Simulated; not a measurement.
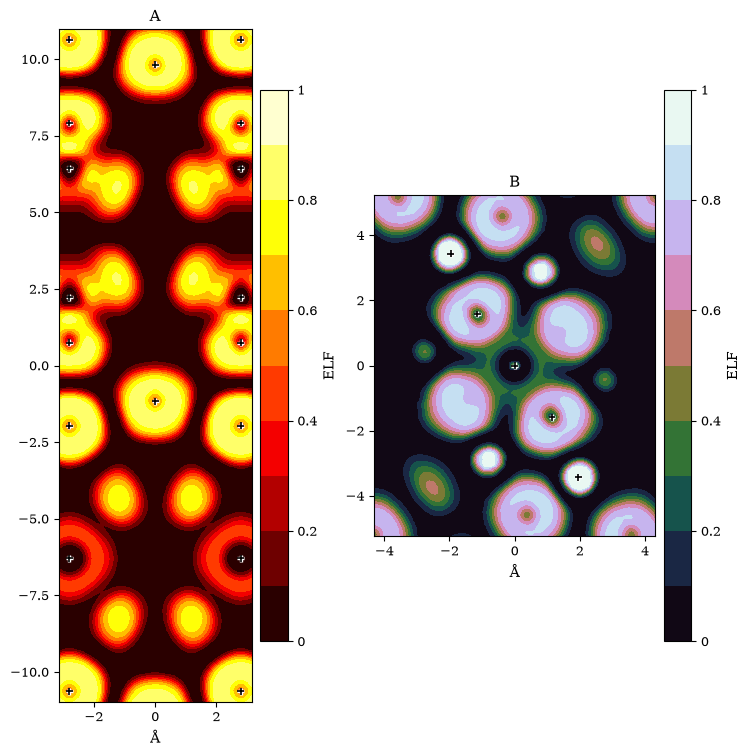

The ELF of 2 systems, each on a plane through atoms (crosses mark nuclei in the plane).

Computed with an electronic-structure code, DFT, PBE, plane-wave PAW, default files, with spin-orbit coupling, frozen cores.

System 1: Li6TeO6, the (101̄) plane of the conventional cell. Space group R-3; computed pressure about 2 GPa in this cell.

```
CELL_PARAMETERS angstrom
7.92200 0.00000 0.00000
-3.96100 6.86065 0.00000
0.00000 0.00000 6.95601
ATOMIC_POSITIONS crystal
Li 0.97046 0.73238 0.32603
Li 0.63713 0.06571 0.65936
Li 0.30380 0.39904 0.99269
Li 0.26762 0.23809 0.32603
Li 0.93429 0.57142 0.65936
Li 0.60096 0.90475 0.99269
Li 0.76191 0.02954 0.32603
Li 0.42858 0.36287 0.65936
Li 0.09525 0.69620 0.99269
Li 0.69620 0.60096 0.00731
Li 0.36287 0.93429 0.34064
Li 0.02954 0.26762 0.67397
Li 0.39904 0.09525 0.00731
Li 0.06571 0.42858 0.34064
Li 0.73238 0.76191 0.67397
Li 0.90475 0.30380 0.00731
Li 0.57142 0.63713 0.34064
Li 0.23809 0.97046 0.67397
Te 0.00000 0.00000 0.00000
Te 0.66667 0.33333 0.33333
Te 0.33333 0.66667 0.66667
O 0.06334 0.22585 0.16130
O 0.73001 0.55919 0.49463
O 0.39668 0.89252 0.82796
O 0.77415 0.83749 0.16130
O 0.44081 0.17082 0.49463
O 0.10748 0.50415 0.82796
O 0.16251 0.93666 0.16130
O 0.82918 0.26999 0.49463
O 0.49585 0.60332 0.82796
O 0.60332 0.10748 0.17204
O 0.26999 0.44081 0.50537
O 0.93666 0.77415 0.83870
O 0.89252 0.49585 0.17204
O 0.55919 0.82918 0.50537
O 0.22585 0.16251 0.83870
O 0.50415 0.39668 0.17204
O 0.17082 0.73001 0.50537
O 0.83749 0.06334 0.83870
```

System 2: K2PbS2O8, the (100) plane of the conventional cell. Space group R-3m; a cell that goes back to a database of computed crystals (as listed there, or changed since), not necessarily the ambient phase.

```
CELL_PARAMETERS angstrom
5.59343 0.00000 0.00000
-2.79672 4.84405 0.00000
0.00000 0.00000 21.25137
ATOMIC_POSITIONS crystal
K 0.66667 0.33333 0.12961
K 0.33333 0.66667 0.46294
K 0.00000 0.00000 0.79628
K 0.00000 0.00000 0.20372
K 0.66667 0.33333 0.53706
K 0.33333 0.66667 0.87039
Pb 0.00000 0.00000 0.00000
Pb 0.66667 0.33333 0.33333
Pb 0.33333 0.66667 0.66667
S 0.33333 0.66667 0.26573
S 0.00000 0.00000 0.59906
S 0.66667 0.33333 0.93239
S 0.33333 0.66667 0.06761
S 0.00000 0.00000 0.40094
S 0.66667 0.33333 0.73427
O 0.47917 0.95834 0.24154
O 0.14584 0.29168 0.57487
O 0.81251 0.62501 0.90821
O 0.04166 0.52083 0.24154
O 0.70832 0.85416 0.57487
O 0.37499 0.18749 0.90821
O 0.47917 0.52083 0.24154
O 0.14584 0.85416 0.57487
O 0.81251 0.18749 0.90821
O 0.18749 0.81251 0.09179
O 0.85416 0.14584 0.42513
O 0.52083 0.47917 0.75846
O 0.18749 0.37499 0.09179
O 0.85416 0.70832 0.42513
O 0.52083 0.04166 0.75846
O 0.00000 0.00000 0.33126
O 0.66667 0.33333 0.66459
O 0.33333 0.66667 0.99793
O 0.66667 0.33333 0.00207
O 0.33333 0.66667 0.33541
O 0.00000 0.00000 0.66874
O 0.62501 0.81251 0.09179
O 0.29168 0.14584 0.42513
O 0.95834 0.47917 0.75846
```

**Which map belongs to which system?**

Panel A is system 2, K2PbS2O8: the plane holds K, Pb, S and O. S–O (1.48 Å): the ELF peaks at about 0.85 between the atoms, as expected for a shared but strongly polarised pair. Panel B is system 1, Li6TeO6: the plane holds Li, Te and O. Te–O (1.95 Å): the ELF peaks at about 0.75 in the valence shell of O, 0.6 Å from its nucleus, and is about 0.45 at the midpoint.

Of two timed runs behind this (inputs of 13 atoms), the shorter needed 50 s of wall time and the longer 97 s, on one thread of AMD EPYC 9R14 (Zen 4). Launch command: `dft run input.yaml --threads 1 --pin off --max-ram 3072MiB --backend cpu --events-out ev --progress --plain --runs-dir out`. The hosts were shared, so the times are rough. The program was a development build.
